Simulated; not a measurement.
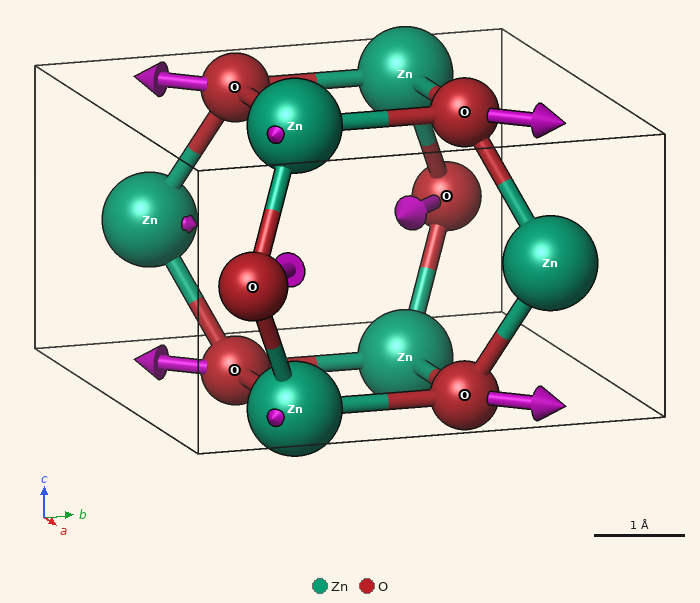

One vibrational mode of crystalline ZnO at the zone centre. The purple arrows give the relative displacements of the atoms. The picture is a ball-and-stick view of the cell of the calculation, seen slightly off an axis.

Method: DFT PBEsol, scalar-relativistic, plane waves, PAW.

Input
```yaml
crystal:
  lattice:
    - [5.5158576328, 0.0, 0.0]
    - [0.0, 5.5158576328, 0.0]
    - [0.0, 0.0, 3.2398989359]
  atoms:
    - { symbol: Zn, position: [0.1819533415, 0.1819533415, 0.5] }
    - { symbol: Zn, position: [0.8180466585, 0.8180466585, 0.5] }
    - { symbol: Zn, position: [0.6819533415, 0.3180466585, 0.0] }
    - { symbol: Zn, position: [0.3180466585, 0.6819533415, 0.0] }
    - { symbol: O, position: [0.8180976984, 0.1819023016, 0.5] }
    - { symbol: O, position: [0.1819023016, 0.8180976984, 0.5] }
    - { symbol: O, position: [0.6819023016, 0.6819023016, 0.0] }
    - { symbol: O, position: [0.3180976984, 0.3180976984, 0.0] }
basis:
  ecutwfc: 420
kpoints:
  mp_grid: { grid: [6, 6, 8] }
hamiltonian:
  xc: pbesol
scf:
  occupations: { method: fixed }
output:
  eigenvalues: true
phonons:
  method: dfpt
  dielectric: true
  rigid_motions: translations
  eigenvectors: true
```

Run as
```bash
dft run input.yaml --threads 2 --pin off --max-ram 7168MiB --backend cpu --events-out ev --progress --plain --runs-dir out
```

Frequencies are those without the non-analytic (LO–TO) term.

Q: Give the symmetry, activity and frequency of this mode.

A: This is the A₁g mode at 486 cm⁻¹, optical level 14 of 16, counted from below, Raman-active by symmetry. Atoms of one kind move against one another, with no net shift of any sublattice; the kinetic energy is shared as O 89 %, Zn 11 %.

Timing: the PBEsol phonon run behind this took 10 min (wall time) on 2 threads of Intel Xeon at 2.5 GHz (Skylake/Cascade Lake), with a peak memory of 2.8 GiB. The host was shared, so the time is rough. The program was a development build.
